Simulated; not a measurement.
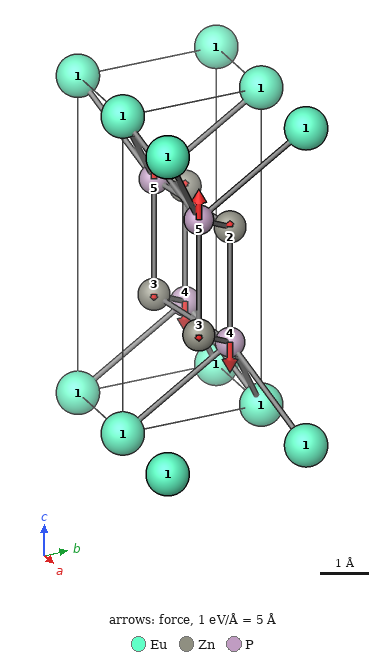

Starting geometry of a crystal of EuZn2P2 (set up in P-3m1) with the computed forces as red arrows. The picture is a ball-and-stick view of the cell of the calculation, repeated 2 × 1 × 1 with one cell outlined, seen slightly off an axis.

The run lets cell and atoms move.

The calculation used Kohn-Sham DFT of a periodic cell, PBEsol with D4, built-in PAW.

The input:
```yaml
crystal:
  lattice:
    - [4.0641881185, 0.0, 0.0]
    - [-2.0320940593, 3.5196901564, 0.0]
    - [0.0, 0.0, 6.91072704]
  atoms:
    - { symbol: Eu, position: [0.0, 0.0, 0.0], spin: 7.0 }
    - { symbol: Zn, position: [0.3333333333, 0.6666666667, 0.63405857] }
    - { symbol: Zn, position: [0.6666666667, 0.3333333333, 0.36594143] }
    - { symbol: P, position: [0.3333333333, 0.6666666667, 0.27023382] }
    - { symbol: P, position: [0.6666666667, 0.3333333333, 0.72976618] }
hamiltonian:
  xc: pbesol
  pseudopotentials: { kind: paw }
  dispersion: d4
magnetization:
  spin_polarized: true
kpoints:
  mp_grid: { grid: [8, 8, 4] }
scf:
  occupations: { method: fermi_dirac, width: 0.05 }
output:
  forces: true
  stress: true
relax:
  f_tol: 0.01
  max_steps: 40
  cell: { stress_tol: 0.05 }
```

Run as
```bash
dft run input.yaml --threads 2 --pin off --max-ram 5120MiB --backend cpu --events-out ev --progress --plain --runs-dir out
```

**Is this structure relaxed? If not, where do the atoms go?**

It isn't relaxed: the largest force vector, on P atoms, is 0.14 eV/Å. The atoms end up moving mostly along the starting forces (cosine between the two patterns 0.99). After 4 accepted moves (5 points after the start) the energy has fallen by 23.6 meV per atom. The largest force component goes from 0.14 to 0.0031 eV/Å. The pressure goes from −4.72 to −0.02 GPa. The SCF was repeated once at an unchanged geometry on a basis and grid sized afresh for the cell, which shifted the energy by 0.6 meV per atom at most. The largest moves relative to the cell, 0.040 Å, are those of P4 and P5. P5 goes along +c. By element the largest moves are P 0.040 Å, Zn 0.015 Å. Eu stays in place. The volume changes by −6.9 %, with a = b 4.064 → 3.993 Å (−1.7 %), c 6.911 → 6.663 Å (−3.6 %). Near-neighbour distances that change, for instance: Eu1–P4 2.999 → 2.901 Å, Zn2–P5 2.438 → 2.399 Å, Zn2–P4 2.514 → 2.479 Å. The space group stays P-3m1 (No. 164). Cost: 58 s on 2 threads of Arm Neoverse V1, with other jobs on the host, peak memory 0.54 GiB.

Limits of the set-up: 4f states are treated without a Hubbard U.
